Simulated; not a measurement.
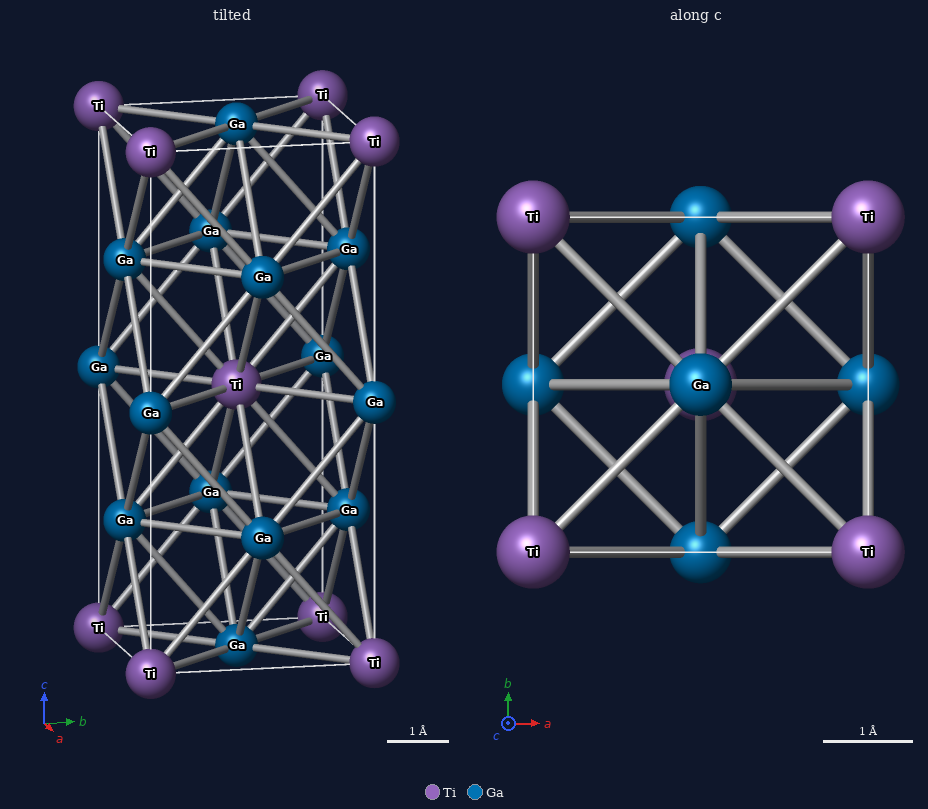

Shown here is a ball-and-stick view of the crystal, taken slightly off an axis and along the c axis. The frame is the conventional unit cell; atoms at its boundary are shown with their periodic copies. Cell: a = 3.80 Å, b = 3.80 Å, c = 8.82 Å, α = 90.00°, β = 90.00°, γ = 90.00°.

The starting point was a structure as deposited in the Crystallography Open Database. Earlier steps of the study may have refined or changed the cell and positions. The program was used for an electronic-structure calculation on it.

Q: Describe the arrangement of the atoms.

A: Composition: TiGa3. Space group I4/mmm (No. 139), lattice body-centred tetragonal. The cell has 8 atoms, namely 2 Ti, 6 Ga. Around each Ti lie twelve Ga in a distorted cuboctahedral arrangement at about 2.7 to 2.9 Å. The Ga atoms are each bonded to eight Ga and four Ti in a distorted cuboctahedral arrangement (about 2.7 to 2.9 Å to Ga, 2.7 to 2.9 Å to Ti). The bonds build a three-dimensional framework.

Computed with DFT PBE, scalar-relativistic, plane waves, PAW. Settings: an energy cutoff of 420 eV, k-points about 0.13 Å⁻¹ apart, Gaussian smearing of 0.1 eV, no spin polarisation.

Q: Metal or not?

A: No gap: in this calculation bands cross the Fermi level.

Q: Predict the Bader charges.

A: Ti +1.09 e; Ga -0.43 to -0.33 e.

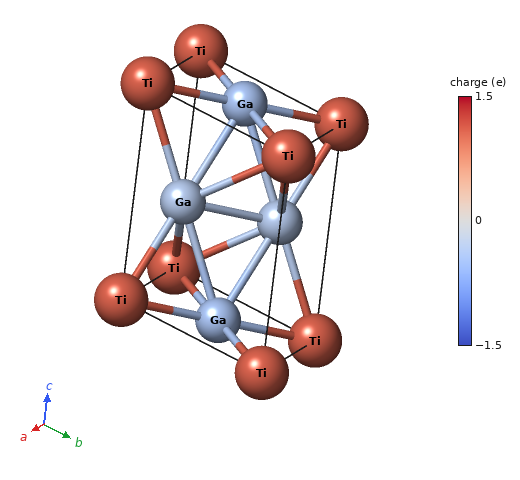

The atoms coloured by those charges. The run's cell of 4 atoms is drawn in a reduced setting, so axes and origin can differ from the first picture.

Q: Does the calculation find this structure at rest?

A: Yes. All forces vanish to within 0.01 eV/Å. The pressure is 0.0 GPa, close to zero.

The PBE single point behind this (4 atoms in its input) took 84 s of wall time on one thread of Intel Xeon 6975P-C (Granite Rapids), with a peak memory of 1.4 GiB. Launch command: `dft run input.yaml --threads 1 --pin off --max-ram 2560MiB --backend cpu --events-out ev --progress --plain --runs-dir out`. The host was shared, and the program was a development build.
